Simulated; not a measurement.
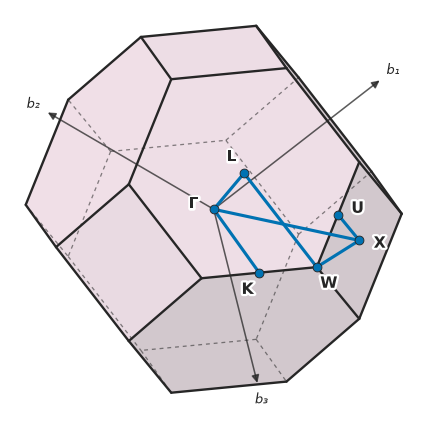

For AlP, coordinates from a relaxation with DFT LDA, scalar-relativistic, plane waves, PAW: the first Brillouin zone and its special points. Symmetry computed with spglib at a tolerance of 0.002 Å; standard conventional cell.

Space group F-43m (No. 216); a = 5.434 Å, b = 5.434 Å, c = 5.434 Å, α = 90.00°, β = 90.00°, γ = 90.00°.

Labels and path follow the convention of Hinuma et al. (2017), as computed by seekpath; the arrows show the directions of the reciprocal primitive vectors b₁, b₂, b₃, in which coordinates are given; lengths include the factor 2π.

> List the special points with their coordinates and distances from Γ.

```csv
point,k₁,k₂,k₃,length of k (1/Å)
Γ,0,0,0,0.000
X,1/2,0,1/2,1.156
L,1/2,1/2,1/2,1.001
W,1/2,1/4,3/4,1.293
K,3/8,3/8,3/4,1.226
U,5/8,1/4,5/8,1.226
```

> What is the zone's volume?

(2π)³ over the primitive cell's volume of 40.12 Å³: 6.18 Å⁻³.

The LDA cell relaxation behind this (2 atoms in its input) took 8.1 s of wall time on one thread of Arm Neoverse V1. Launch command: `dft run input.yaml --threads 1 --pin off --max-ram 2560MiB --backend cpu --events-out ev --progress --plain --runs-dir out`. The host was shared, and the program was a development build.
